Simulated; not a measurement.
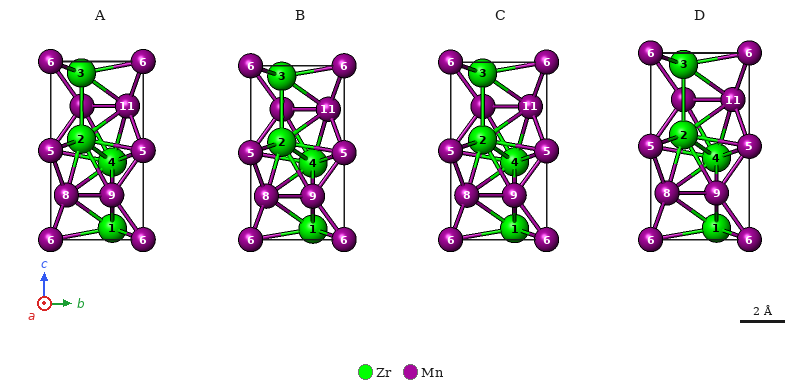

4 geometries from one relaxation of crystalline ZrMn₂ (built on the database_194 type) (coarse preliminary run), in shuffled order. The picture is a ball-and-stick view of the cell of the calculation, seen along the a axis.

Case: structure listed in a database for this formula (P6_3/mmc, No. 194).

Computed with DFT PBE, scalar-relativistic, plane waves, PAW. (plane-wave cutoff 420 eV; k-point mesh 6 × 6 × 2; occupations gaussian; smearing width 0.1 eV; collinear spin; cell and atoms relaxed; force threshold 0.04 eV/Å; at most 70 steps)

> Order the frames from highest to lowest energy.

D, C, B, A. They are steps 0, 1, 5, 11, at +156 meV per atom, +31.6 meV per atom, +4.5 meV per atom relative to the last. The largest moves relative to the cell, 0.030 Å, are those of Mn atoms. Largest moves by element: Mn 0.030 Å, Zr 0.021 Å. The drawn cell changes as follows: a = b 5.258 → 4.929 Å (−6.3 %), c 8.609 → 8.213 Å (−4.6 %); the volume changes by −16.2 %. Near-neighbour distances that change, for instance: Mn–Mn 2.633 → 2.417 Å, Zr–Zr 3.245 → 3.053 Å, Mn–Zr 3.089 → 2.899 Å, Zr–Zr 3.215 → 3.035 Å. The space group stays P6_3/mmc (No. 194). The energy falls by 156 meV per atom in 8 accepted moves (11 points after the start). The largest force component goes from 0.31 to 0.016 eV/Å. Pressure: −13.87 GPa at the start and −0.04 GPa at the end. The line search rejected the trial steps at points 2, 7 of the run, counted from 0. At 1 point the geometry stayed and the basis and grid were re-selected for the new cell (energy shift of 0.6 meV per atom at most each time). The program noted that the starting moments weren't kept.

Run time: the PBE cell relaxation behind this (12 atoms in its input) took 16 min on one thread of Arm Neoverse V1, with a peak memory of 0.9 GiB. Command: `dft run input.yaml --threads 1 --pin off --max-ram 2560MiB --backend cpu --events-out ev --progress --plain --runs-dir out`. The host was shared with other jobs. The program was a development build.
